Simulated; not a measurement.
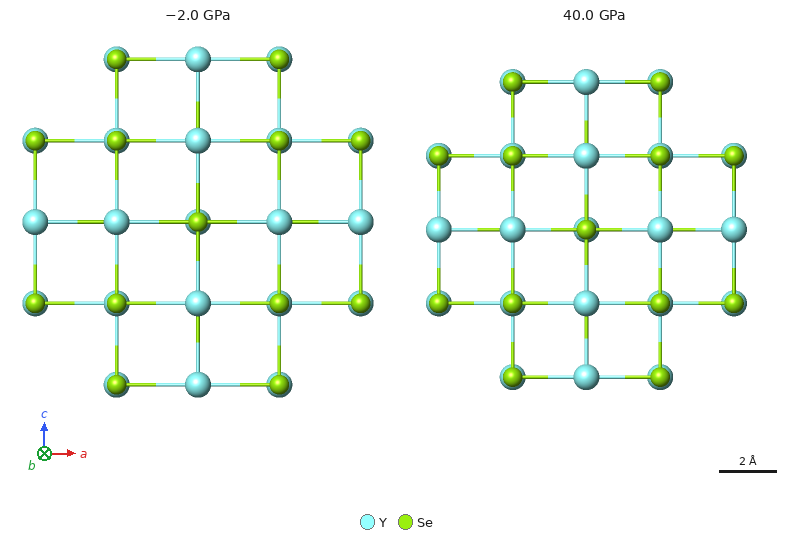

Crystalline YSe (set up in Fm-3m), relaxed (cell and atoms) at several target pressures. The picture shows the first and the last member. The picture is a ball-and-stick view of the conventional cell (4 times the calculation's cell), seen along the b axis. Lengths and directions refer to the drawn axes.

Computed with an electronic-structure code: DFT r2SCAN, scalar-relativistic, plane waves, PAW. Settings: plane-wave cutoff 500 eV; k-point mesh 12 × 12 × 12 at −2.0 to 10.0, 14 × 14 × 14 at 20.0 and 40.0 GPa; occupations gaussian; smearing width 0.1 eV; no spin polarisation; cell and atoms relaxed; force threshold 0.008 eV/Å.

```csv
pressure (GPa),volume (Å³/atom),a (Å)
−2.0,24.484,5.807
0.0,23.876,5.759
2.0,?,?
5.0,22.643,5.658
10.0,21.679,5.577
20.0,20.229,5.450
40.0,18.271,5.268
```

> One row is withheld. What does the calculation give there?

Murnaghan's form V = V₀(1 + B′P/B₀)^(−1/B′), with V₀ = 23.876 Å³ from the row at zero pressure, fits the other rows with B₀ = 85.5 GPa and B′ = 3.87 (largest miss 0.016 Å³). At 2.0 GPa it gives 23.876 × (1 + 3.87 × 2.0/85.5)^(−1/3.87) = 23.347 Å³ per atom. The calculation gives 23.341 Å³/atom (a = 5.716 Å). The estimate is 0.006 Å³/atom too high. From the first member to the last: Se–Y 2.904 → 2.634 Å.

The whole series:

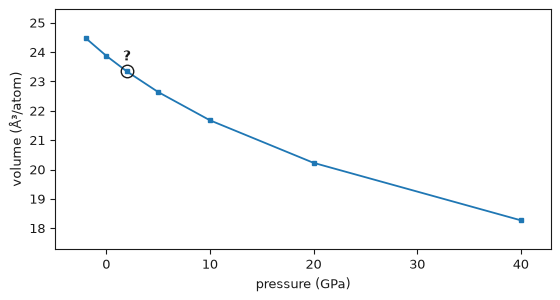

Whether another phase lies lower wasn't checked.

Cost: 7 of the runs behind this (inputs of 2 atoms) took 23 to 43 s of wall time each (median 37 s), on one thread of Arm Neoverse V1 or virtual AMD Turin (Zen 5). For example: r2SCAN cell relaxation, 39 s. Launch command: `dft run input.yaml --threads 1 --pin off --max-ram 2560MiB --backend cpu --events-out ev --progress --plain --runs-dir out`. The hosts were shared, and the program was a development build.
